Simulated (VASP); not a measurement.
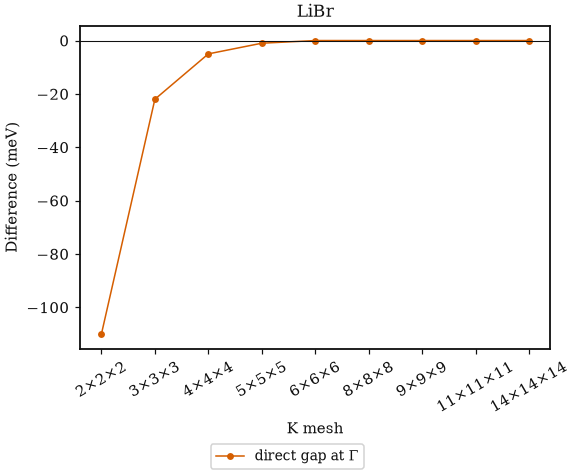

Gaps of rocksalt LiBr, space group Fm-3m (No. 225), 2 atoms in the primitive cell (cubic a = 5.501 Å) as the k mesh is raised, all else fixed. The plot shows differences from the last run. Method: PBEsol, VASP PAW PBE potentials, release 64 (Br_GW, Li_sv_GW), no spin polarisation, no spin-orbit coupling, 600 eV cutoff, Gaussian smearing of 0.02 eV (VASP 6.6.1).

Which k mesh is enough for 10 meV?

Answer. The direct gap at Γ starts −110 meV from the last run and stays within 10 meV of it from 4×4×4 on.

| k mesh | direct gap at Γ (eV) |
| --- | --- |
| 2×2×2 | 4.640 |
| 3×3×3 | 4.728 |
| 4×4×4 | 4.745 |
| 5×5×5 | 4.749 |
| 6×6×6 | 4.750 |
| 8×8×8 | 4.750 |
| 9×9×9 | 4.750 |
| 11×11×11 | 4.750 |
| 14×14×14 | 4.750 |

The PAW data sets were made with another functional. Spin-orbit coupling is left out, which matters for Br. LDA, GGA and most meta-GGA functionals understate gaps.

Cost: 9 timed runs behind this (PBEsol single point; inputs of 2 atoms) needed 6.6 to 35 s of wall time each (median 9.3 s), on one MPI rank of Intel Xeon Platinum 8488C (Sapphire Rapids). Launch command: `mpirun -np 1 vasp_std > vasp.out`. The hosts were shared with other jobs.
